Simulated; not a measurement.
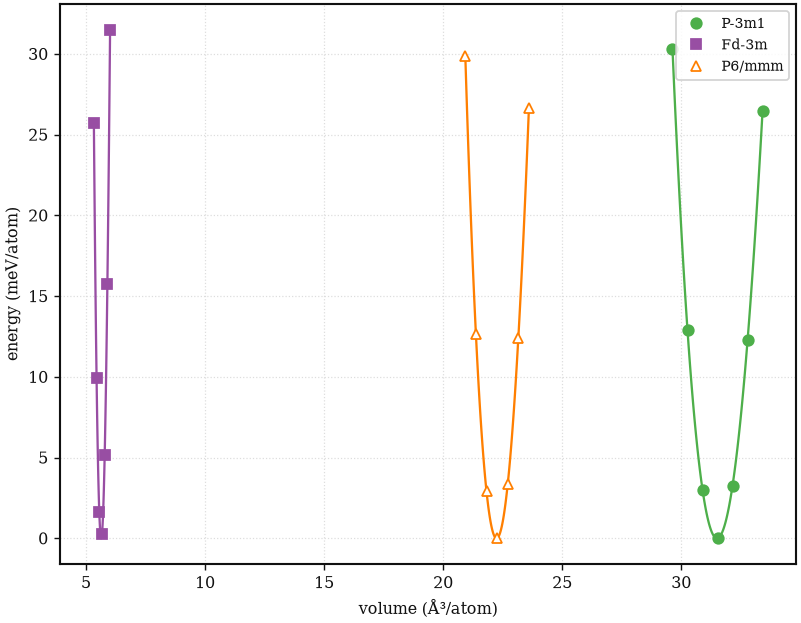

The picture above shows the energy against volume, with one curve for each structure, for C. Each energy curve has its own zero, so the curves don't rank the structures.

Computed with an electronic-structure code: all-electron LAPW DFT, no spin polarisation; energies at scaled volumes of the given cell, shape and fractions fixed, counted from the fit's minimum, third-order Birch-Murnaghan fit. Level: r2SCAN.

occupations Fermi–Dirac; smearing width 0.05 eV; potentials all electron LAPW, scalar relativistic.

Settings that differ: P-3m1: k mesh 12×12×2; Fd-3m: k mesh 13×13×13; P6/mmm: k mesh 12×12×3.

Tabulate the plotted points.

P-3m1:
```tsv
volume (Å³/atom)	energy (meV/atom)
29.63	30.29
30.26	12.89
30.89	3.01
31.52	0.00
32.15	3.27
32.78	12.26
33.42	26.48
```

Fd-3m:
```tsv
volume (Å³/atom)	energy (meV/atom)
5.3315	25.71
5.4450	9.90
5.5584	1.65
5.6718	0.26
5.7853	5.15
5.8987	15.74
6.0122	31.50
```

P6/mmm:
```tsv
volume (Å³/atom)	energy (meV/atom)
20.93	29.90
21.38	12.66
21.82	2.91
22.27	0.01
22.71	3.35
23.16	12.40
23.60	26.65
```

Note: the atomic fractions, and in a volume scan the shape, are frozen while scaling, which makes layered, chain and framework solids too stiff.

Time and hardware: 3 timed runs behind this (r2SCAN equation of state; inputs of 2 to 4 atoms) took 44 s to 3.1 min of wall time each, on 1 to 2 threads of various AMD EPYC, Arm Neoverse and Intel Xeon processors. The hosts were shared, so the times are rough. The program was a development build.
